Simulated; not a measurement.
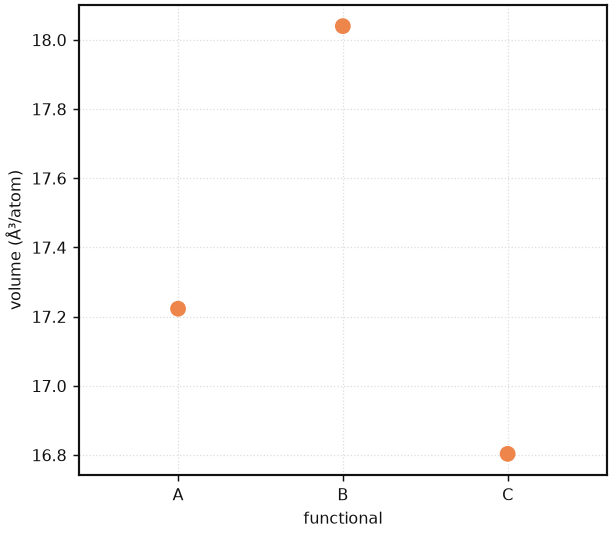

The plot gives the computed volume by functional for Ti₃Sn, space group P6_3/mmc (No. 194). The labels are replaced by letters. In alphabetical order the cases are: LDA; PBE; PBE+D3(BJ).

The cell holds 8 atoms.

Computed with an electronic-structure code: volume and cell lengths of one structure relaxed by several density functionals; plane waves with PAW datasets, Γ-centred k mesh. All runs: no spin polarisation.

occupations Gaussian; smearing width 0.1 eV.

The space group named is that of the starting cell.

### Which letter stands for which functional?

A: PBE+D3(BJ) (17.2 Å³/atom); B: PBE (18.0 Å³/atom); C: LDA (16.8 Å³/atom).

Time and hardware: 3 of the runs behind this (inputs of 8 atoms) needed 37 to 51 s of wall time each, on 2 threads of Arm Neoverse V2. The hosts were shared with other jobs. The program was a development build.
